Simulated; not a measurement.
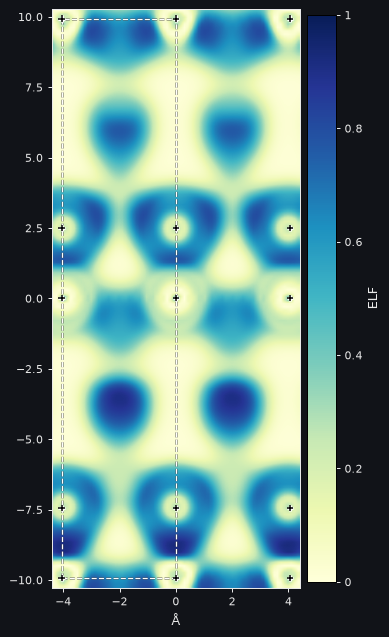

The ELF on a plane through atoms (crosses mark nuclei in the plane).

Level of theory: DFT PBE, scalar-relativistic, plane waves, PAW.

Candidates:
A. Bi$_{2}$Te$_{3}$, a = 11.76 Å, b = 11.76 Å, c = 12.69 Å, α = 62.38°, β = 62.38°, γ = 60.00°. Space group R-3m; a structure from a database of computed crystals, not necessarily the ambient phase.
B. AlGaAs$_{2}$, a = 4.06 Å, b = 4.06 Å, c = 19.87 Å, α = 90.00°, β = 90.00°, γ = 120.00°. Space group R3m; a structure from a database of computed crystals, not necessarily the ambient phase.

Q: Which system is this?

A: Candidate B: AlGaAs$_{2}$ on the (100) plane of the conventional cell, which holds Al, Ga and As. Al–As (2.48 Å): the ELF peaks at about 0.90 between the atoms, as expected for a shared electron pair. Ga–As (2.49 Å): the ELF peaks at about 0.80 between the atoms (a covalent bond).

Wall-clock times: PBE single point (35 atoms), 20 s on 4 threads of Intel Xeon 6975P-C (Granite Rapids); PBE cell relaxation (4 atoms), 58 s on 4 threads of Arm Neoverse V2. This isn't a like-for-like benchmark. The hosts were shared, and the program was a development build.
